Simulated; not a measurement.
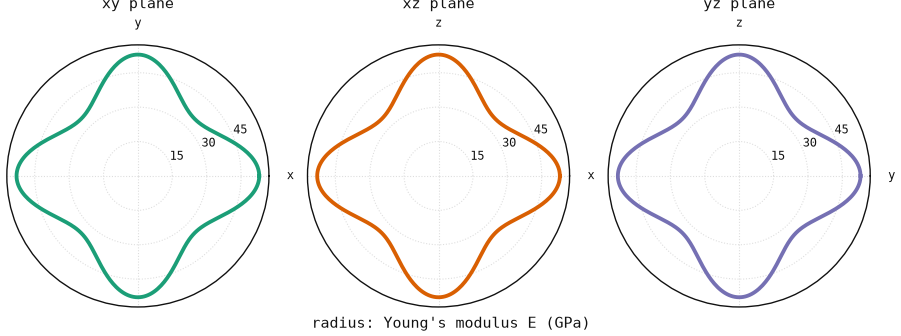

The plot gives the computed Young's modulus as a function of direction in the xy, xz and yz planes.

Computed with an electronic-structure code: plane-wave DFT, no spin polarisation; elastic constants in Voigt order on the axes of the given cell. Level: PBEsol.

Question: For which of these solids was it computed?
A. SrO, Fm-3m (No. 225), 16.9 Å³/atom
B. CuI, F-43m (No. 216), 27.9 Å³/atom
C. NaCl, Fm-3m (No. 225), 21.8 Å³/atom

Answer: C, NaCl: E along x, y, z: 52.9, 52.9, 52.9 GPa. The others give: CuI, E along x, y, z: 28, 28, 28 GPa; SrO, E along x, y, z: 158, 158, 158 GPa.

Time and hardware: 3 timed runs behind this (PBEsol elastic-constant) took 3.1 to 50 s of wall time each, on 2 threads of various Arm Neoverse and Intel Xeon processors. Shared hosts; development build.
